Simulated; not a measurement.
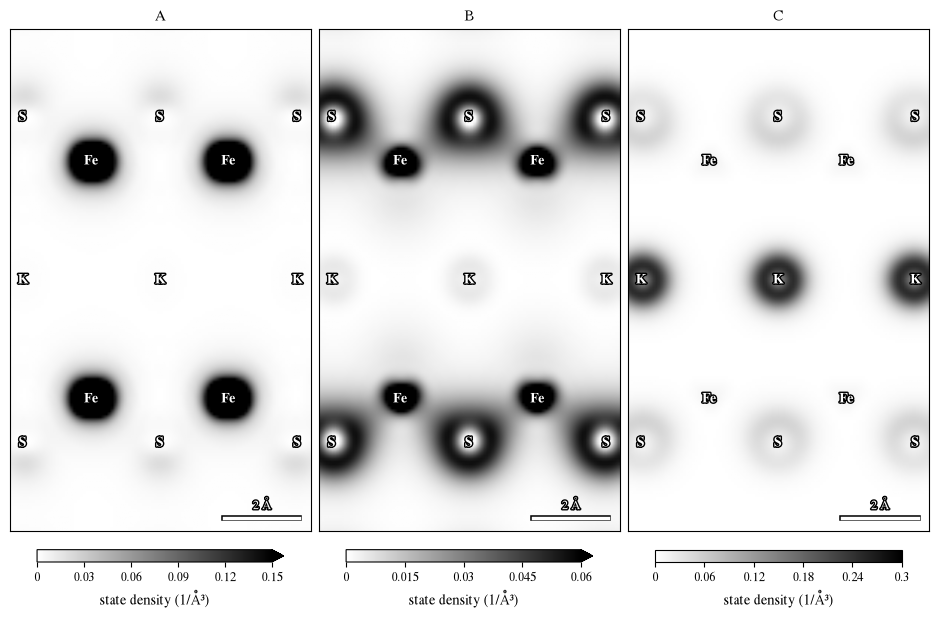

KFe₂S₂: densities of the states in three energy windows, on the (010) plane of the conventional cell.

Space group I4/mmm; not relaxed (largest force 0.3 eV/Å); the calculation finds a residual pressure of about 3 GPa at this fixed cell; computed without spin polarisation. The cell comes from a database of computed structures, not from a measurement.

Theory: DFT PBE, scalar-relativistic, plane waves, PAW.

In a PAW calculation such maps are meaningful between the atoms, not at the nuclei.

Match the panels to the energy ranges (zero at the Fermi level): −16.0 to −14.0 eV, −7.4 to −4.2 eV and −1.2 to 0.0 eV.

Panel A: −1.2 to 0.0 eV, the filled states just under the Fermi level, mainly Fe 3d (90 %).
Panel B: −7.4 to −4.2 eV, a separate group of bands, mainly S 3p (70 %) and Fe 3d (25 %).
Panel C: −16.0 to −14.0 eV, a separate group of bands (semicore or deep states), mainly K 3p (60 %) and S 3s (30 %).
The characters are Löwdin shares on a minimal set of atomic orbitals.

Run times: of two timed runs behind this (inputs of 5 atoms), the shorter took 11 s of wall time and the longer 64 s, on 2 threads of Intel Xeon at 2.5 GHz (Skylake/Cascade Lake). The hosts were shared, so the times are rough. The program was a development build.
